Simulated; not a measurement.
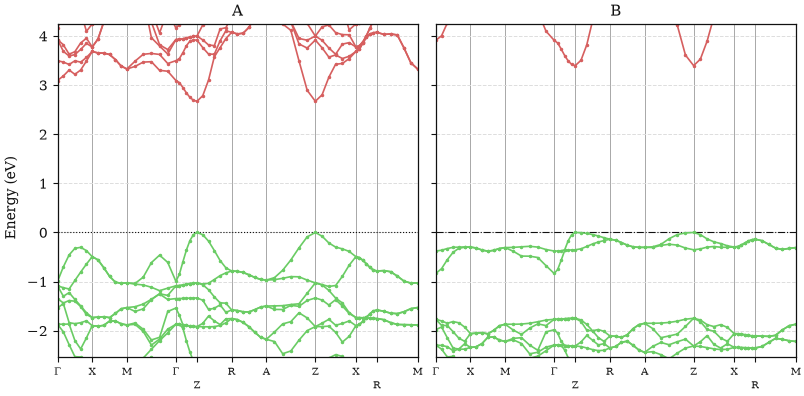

Band structures of two compounds with space group P4/nmm and 6 atoms in the cell that differ in one element, each in its own cell. Zero is the valence-band top, or the Fermi level for a metal. Method: DFT with PBE, PAW plane waves, no spin polarisation.

Which panel is which compound? They are BaHCl and BaHI.

A is BaHI; B is BaHCl. Gaps along the path: BaHCl 3.40 eV (direct), at 23.4 Å³ per atom; BaHI 2.67 eV (direct), at 28.9 Å³ per atom. Going from Cl to the heavier I narrows the gap by 0.73 eV.

Spin-orbit coupling is left out, which matters for I.

Of two timed runs behind this (inputs of 6 atoms), the shorter took 35 s of wall time and the longer 49 s, on one thread (processor not recorded). The program was a development build.
